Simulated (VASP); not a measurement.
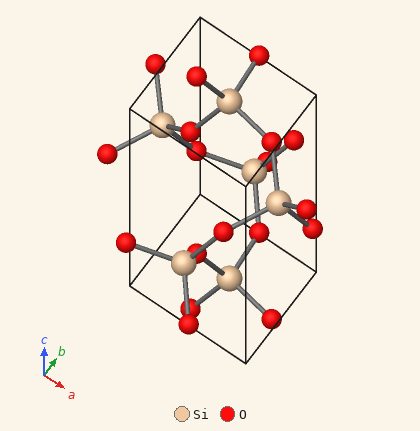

SiO2, space group P3_121 (No. 152), a = 4.912 Å, b = 4.912 Å, c = 5.418 Å, α = 90.00°, β = 90.00°, γ = 120.00°

```json
{"site": "Si", "Wyckoff": "3a", "x": "0.4655", "y": "0.0000", "z": "0.3333"}
{"site": "O", "Wyckoff": "6c", "x": "0.8646", "y": "0.5898", "z": "0.8873"}
```

Origin: the geometry relaxed with VASP Kohn-Sham DFT of a periodic cell, PBE with D3(BJ), VASP PAW PBE potentials, recommended (VASP).

> How is the cell volume shared among the sites in a plain Voronoi partition?

```
site  faces above 1 % of the sphere  volume (Å³)  solid angle by neighbour (%)
  Si                              4         7.29                         O 100
   O                             14        15.22                    Si 50 O 50
```

Weighted by multiplicity the volumes add up to the cell volume, 113.2 Å³.

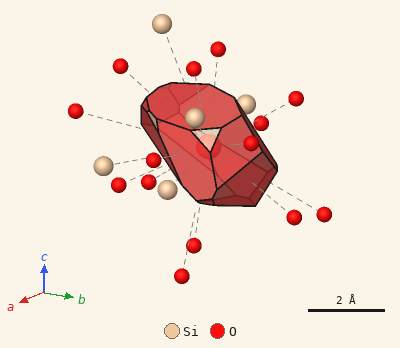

The computed Voronoi cell of O, with the neighbours that bound it.

Run time: the PBE+D3(BJ) cell relaxation behind this (9 atoms in its input) took 6.9 min of wall time on 4 MPI ranks of Intel Xeon Platinum 8259CL (Skylake/Cascade Lake). Launch command: `mpirun -np 4 vasp_std > vasp.out`. The host was shared with other jobs.
